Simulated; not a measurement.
Given this structure:

```cif
data_structure
_symmetry_space_group_name_H-M 'P 1'
_symmetry_Int_Tables_number 1
_cell_length_a 4.1321
_cell_length_b 4.1321
_cell_length_c 31.9037
_cell_angle_alpha 90.000
_cell_angle_beta 90.000
_cell_angle_gamma 120.000
_cell_volume 471.75
loop_
_atom_site_label
_atom_site_type_symbol
_atom_site_fract_x
_atom_site_fract_y
_atom_site_fract_z
_atom_site_occupancy
La1 La 0.00000 0.00000 0.88011 1
La2 La 0.33333 0.66667 0.78656 1
Br1 Br 0.66667 0.33333 0.94076 1
Br2 Br 0.66667 0.33333 0.72591 1
La3 La 0.66667 0.33333 0.21344 1
La4 La 0.00000 0.00000 0.11989 1
Br3 Br 0.33333 0.66667 0.27409 1
Br4 Br 0.33333 0.66667 0.05924 1
La5 La 0.33333 0.66667 0.54677 1
La6 La 0.66667 0.33333 0.45323 1
Br5 Br 0.00000 0.00000 0.60743 1
Br6 Br 0.00000 0.00000 0.39257 1
```

What does this file describe?

Answer. It has the composition LaBr. It belongs to space group R-3m (No. 166) and has a rhombohedral (trigonal R) lattice. The cell comprises 6 formula units: 6 La, 6 Br. The La atoms are each bonded to three Br in a trigonal pyramidal arrangement at 3.07 Å. Br is coordinated by three La in a trigonal pyramidal arrangement at 3.07 Å. The bonds build LaBr layers parallel to (001).

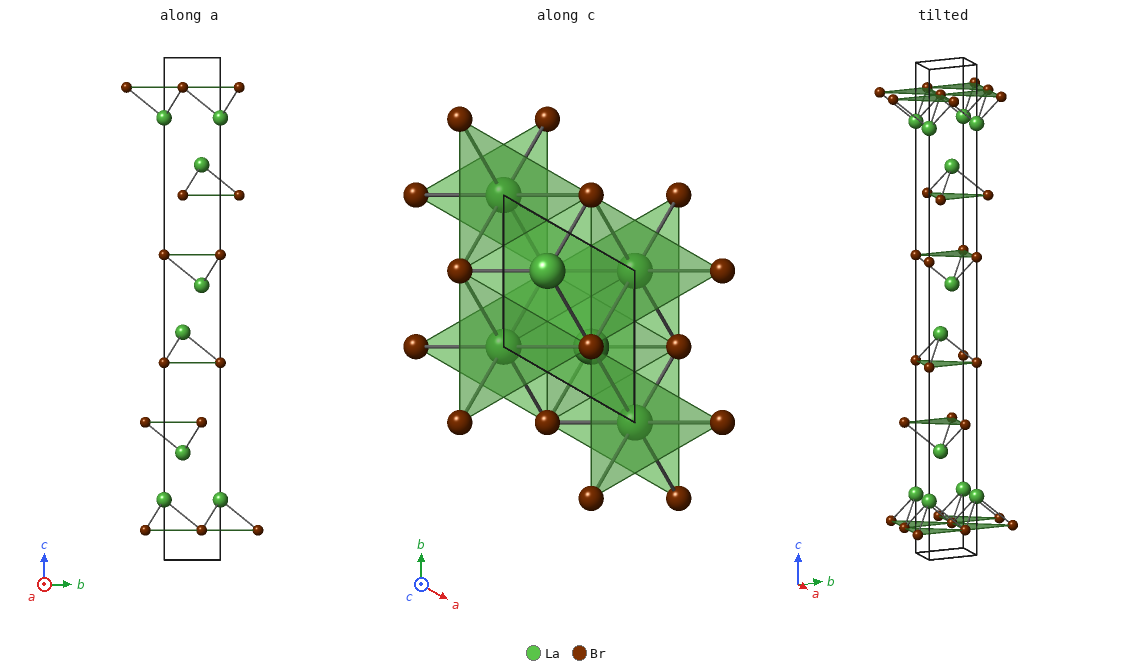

A polyhedral rendering, viewed along the a axis, along the c axis and slightly off an axis. Atoms at the boundary of the conventional unit cell (the box) are drawn once for each face, edge or corner they touch. Some neighbours outside the box are added.

The initial geometry was a structure listed in the Materials Project. Earlier steps of the study may have refined or changed the cell and positions. An electronic-structure calculation with the program was run on it.

Timing: the run behind this (4 atoms in its input) needed 21 s (wall time) on 2 threads of Intel Xeon 6975P-C (Granite Rapids), with a peak memory of 0.82 GiB. Launch command: `dft run input.yaml --threads 2 --pin off --max-ram 6144MiB --backend cpu --events-out ev --progress --plain --runs-dir out`. The host was shared, so the time is rough. The program was a development build.
